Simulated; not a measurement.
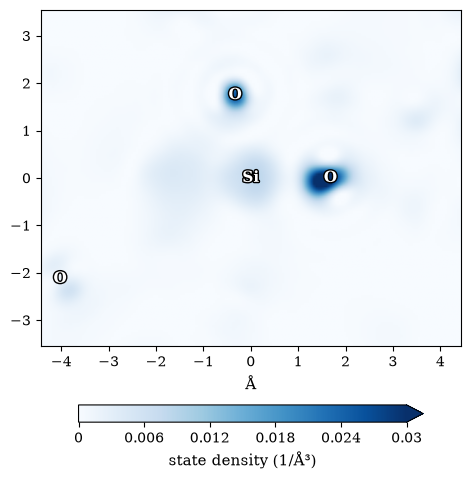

The picture shows: Interstitial Si in ZrO2 (48-site supercell, relaxed). Density of the Kohn–Sham states between −0.65 and −0.49 eV from the Fermi level (set midway between the highest filled and lowest empty level), scaled to one electron: a map on a plane through the defect site (centre) and two of its neighbours; periodic copies of the defect may show near the edges.

Host space group Pnma; k mesh 2×2×1, Gaussian smearing of 0.05 eV; spin-polarised. The Si atom has relaxed 0.7 Å away from where it was put; distances are from its end position. The host cell comes from a database of computed structures, not from a measurement. Periodic copies of the defect are only 6.9 Å apart, so its states may overlap. The defect started at one place with small seeded moments; other sites and spin states weren't tried.

These are results of an electronic-structure code, DFT PBE, scalar-relativistic, plane waves, PAW, not measurements.

In a PAW calculation such maps are meaningful between the atoms, not at the nuclei.

**Is this a localised defect state, and where does it sit?**

The summed density of these states is localised: about 85 % of it stands above the even share that like atoms far from the site hold, and about 30 % lies on the three atoms within 2.0 Å of the site, out of 49. The largest shares are on the Si atom at the site (20 %), one Zr atom 2.7 Å from the site (10 %), one O atom 2.6 Å from the site (10 %) and one Zr atom 2.8 Å from the site (10 %).
- Shares are sums over atomic cells sized by the Bader volumes.
- Projected on a minimal set of atomic orbitals, a measure other than the cells, its character is Zr 4d (50 %), Si 3p (25 %) and O 2p (25 %).
- The window holds 2 spin-orbitals, filled.
- The perfect supercell's gap on this k mesh is 4.2 eV (semilocal functionals narrow gaps, and a coarse mesh can miss the band edges).

Run times: 4 timed runs behind this (inputs of 48 to 49 atoms) needed 18 s to 12 min of wall time each, on 4 threads of Arm Neoverse N1. Launch command: `dft run input.yaml --threads 4 --pin off --max-ram 10240MiB --backend cpu --events-out ev --progress --plain --runs-dir out`. The machines were shared with other jobs. The program was a development build.
